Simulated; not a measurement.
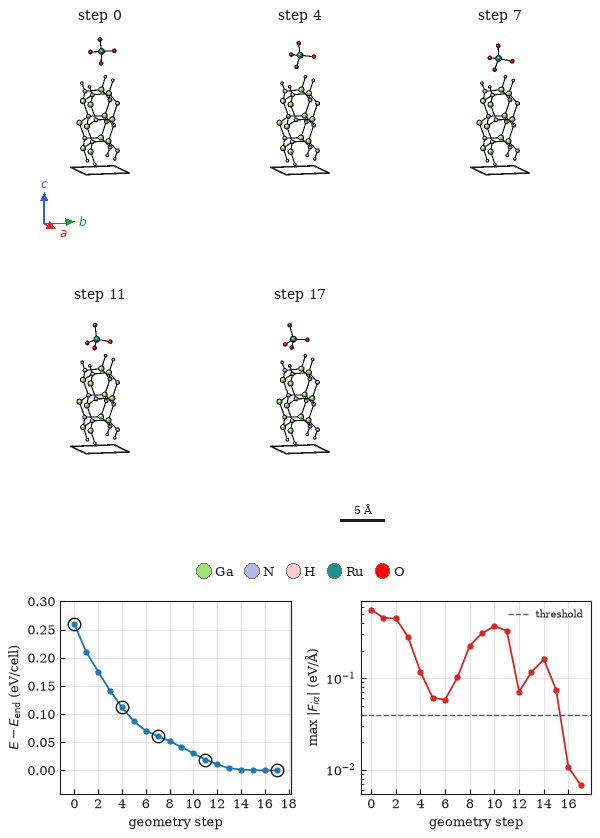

Frames of a constrained relaxation of a slab of composition Ga₁₂H₈RuN₁₂O₄ (cut from the P6_3mc phase), marked on the history of the run. A ball-and-stick model of the cell of the calculation, outlined in the plane, without the vacuum (origin shifted), seen slightly off an axis.

Case: 1 RuO4 a cell, tilted, over a bridge H-H site. The slab is the (1 0 0) face of GaN with RuO4 on it. 12 atoms are held fixed.

Computed with DFT PBE+D3(BJ), scalar-relativistic, plane waves, PAW.

The input:
```yaml
crystal:
  lattice:
    - [6.3931260417, 0.0, 0.0]
    - [0.0, 5.2085710379, 0.0]
    - [0.0, 0.0, 30.1490746602]
  atoms:
    - { symbol: Ga, position: [0.5, 0.000811033, 0.3139001288] }
    - { symbol: Ga, position: [0.0, 0.000811033, 0.3139001288] }
    - { symbol: "N", position: [0.5, 0.624188967, 0.3139001288] }
    - { symbol: "N", position: [0.0, 0.624188967, 0.3139001288] }
    - { symbol: Ga, position: [0.75, 0.500811033, 0.3445069806] }
    - { symbol: Ga, position: [0.25, 0.500811033, 0.3445069806] }
    - { symbol: "N", position: [0.75, 0.124188967, 0.3445069806] }
    - { symbol: "N", position: [0.25, 0.124188967, 0.3445069806] }
    - { symbol: Ga, position: [0.75, 0.000811033, 0.4057206843] }
    - { symbol: Ga, position: [0.25, 0.000811033, 0.4057206843] }
    - { symbol: "N", position: [0.75, 0.624188967, 0.4057206843] }
    - { symbol: "N", position: [0.25, 0.624188967, 0.4057206843] }
    - { symbol: Ga, position: [0.0, 0.5002330063, 0.436941376] }
    - { symbol: Ga, position: [0.5, 0.5002330063, 0.436941376] }
    - { symbol: "N", position: [0.0, 0.1236829345, 0.4368697045] }
    - { symbol: "N", position: [0.5, 0.1236829345, 0.4368697045] }
    - { symbol: Ga, position: [0.0, -0.0031176459, 0.4973242735] }
    - { symbol: Ga, position: [0.5, -0.0031176459, 0.4973242735] }
    - { symbol: "N", position: [0.0, 0.623102311, 0.4979107036] }
    - { symbol: "N", position: [0.5, 0.623102311, 0.4979107036] }
    - { symbol: Ga, position: [0.25, 0.5111328709, 0.5311335001] }
    - { symbol: Ga, position: [0.75, 0.5111328709, 0.5311335001] }
    - { symbol: "N", position: [0.25, 0.1298430115, 0.5270607412] }
    - { symbol: "N", position: [0.75, 0.1298430115, 0.5270607412] }
    - { symbol: H, position: [0.5, 0.0972892938, 0.2642024992] }
    - { symbol: H, position: [0.0, 0.0972892938, 0.2642024992] }
    - { symbol: H, position: [0.5, 0.557265934, 0.2819697812] }
    - { symbol: H, position: [0.0, 0.557265934, 0.2819697812] }
    - { symbol: H, position: [0.25, 0.6035089466, 0.5807017755] }
    - { symbol: H, position: [0.75, 0.6035089466, 0.5807017755] }
    - { symbol: H, position: [0.25, 0.0594108383, 0.558840201] }
    - { symbol: H, position: [0.75, 0.0594108383, 0.558840201] }
    - { symbol: Ru, position: [0.5762587636, 0.3996810023, 0.6898460871] }
    - { symbol: O, position: [0.75, 0.3314598924, 0.6483655437] }
    - { symbol: O, position: [0.6860047114, 0.3260548111, 0.7399802958] }
    - { symbol: O, position: [0.353972241, 0.2220211505, 0.6825523309] }
    - { symbol: O, position: [0.5150305765, 0.7191616677, 0.688486178] }
basis:
  ecutwfc: 420
kpoints:
  mp_grid: { grid: [3, 3, 1] }
hamiltonian:
  xc: pbe
  dispersion: d3bj
scf:
  occupations: { method: gaussian, width: 0.05 }
output:
  forces: true
  eigenvalues: true
  write_density: true
  write_potential: true
  elf: true
  volumetric_format: npy
relax:
  adjacent_minimum: "off"
  f_tol: 0.04
  max_steps: 100
  constraints: [{ sites: [0, 1, 2, 3, 4, 5, 6, 7, 8, 9, 10, 11] }]
efield:
  axis: 3
  dipole_correction: true
  ramp_width: 0.04
```

Launched with:
```bash
dft run input.yaml --threads 4 --pin off --max-ram 10240MiB --backend cpu --events-out ev --progress --plain --runs-dir out
```

### What happens along the run?

The energy falls by 0.260 eV per cell of the calculation in 17 geometry steps. The largest force component left free by the constraints goes from 0.56 to 0.0068 eV/Å. The largest moves, 1.76 Å, are those of O35 and O36. O35 goes at 58° to the normal (−c side). By element the largest moves are O 1.76 Å, Ru 1.43 Å, H 0.02 Å, N 0.01 Å, Ga 0.01 Å. The cell doesn't change. Some distances before and after: Ru33–O34 1.710 → 1.703 Å, Ga17–N23 1.959 → 1.953 Å, Ga21–N23 1.990 → 1.985 Å. The run took 22 min on 4 threads of Intel(R) Xeon(R) Processor @ 2.50GHz (Skylake/Cascade Lake), with other jobs on the host, peak memory 3.5 GiB. From step 0 to 4: O37 moves most (0.74 Å), energy −0.148 eV per cell of the calculation. From step 4 to 7: O37 moves most (0.58 Å), energy −51.3 meV per cell of the calculation. From step 7 to 11: O36 moves most (0.76 Å), energy −41.5 meV per cell of the calculation. From step 11 to 17: O35 moves most (0.65 Å), energy −19.4 meV per cell of the calculation.

Limits of the set-up: the periodic images lie only 5.2 Å apart, so the values are limited by the cell's size.
